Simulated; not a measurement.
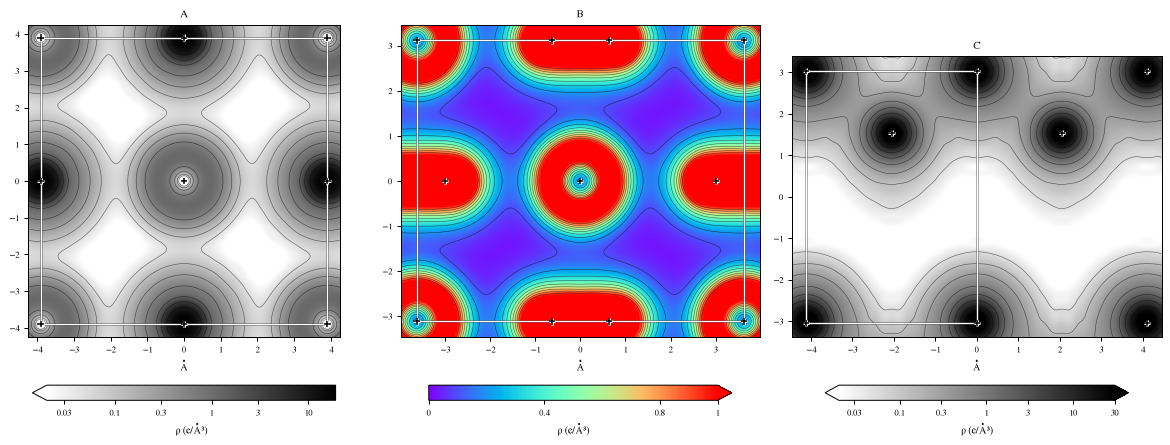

The valence pseudo-density of 3 systems, each on a plane through atoms (crosses mark nuclei in the plane).

Level of theory: Kohn-Sham DFT of a periodic cell, HSE06 form with a typed share of exact exchange, built-in PAW.

System 1: BaC₂, the (11̄0) plane of the conventional cell. Space group I4/mmm; a structure from a database of computed crystals, not necessarily the ambient phase; not relaxed (largest force 1.4 eV/Å); computed pressure about −2 GPa in this cell.

System 2: CsI, the (001) plane of the conventional cell. Space group Fm-3m; a structure from a database of computed crystals, not necessarily the ambient phase.

```
Cs I
1.0
     7.81016    0.00000    0.00000
     0.00000    7.81016    0.00000
     0.00000    0.00000    7.81016
Cs I
4 4
Direct
  0.00000 0.00000 0.00000
  0.50000 0.50000 0.00000
  0.50000 0.00000 0.50000
  0.00000 0.50000 0.50000
  0.50000 0.00000 0.00000
  0.00000 0.50000 0.00000
  0.00000 0.00000 0.50000
  0.50000 0.50000 0.50000
```

System 3: ZnSe, the (100) plane of the conventional cell. Space group P4/nmm; a structure from a database of computed crystals, not necessarily the ambient phase; not relaxed (largest force 0.3 eV/Å).

Which map belongs to which system?

Panel A is system 2, CsI: the plane holds Cs and I. Cs–I (3.91 Å): ρ is about 0.06 e/Å³ halfway. Panel B is system 1, BaC₂: the plane holds Ba and C. C–C (1.26 Å): the density is about 2.8 e/Å³ at the midpoint. Panel C is system 3, ZnSe: the plane holds Se and Zn. Zn–Se (2.54 Å): the density is about 0.4 e/Å³ at the midpoint.

Run times: 3 timed runs behind this (inputs of 2 to 4 atoms) took 21 to 40 s of wall time each, on 2 threads of AMD EPYC 7R13 (Zen 3) or Intel Xeon Platinum 8259CL (Skylake/Cascade Lake). Launch command: `dft run input.yaml --threads 2 --pin off --max-ram 5632MiB --backend cpu --events-out ev --progress --plain --runs-dir out`. The hosts were shared, so the times are rough. The program was a development build.
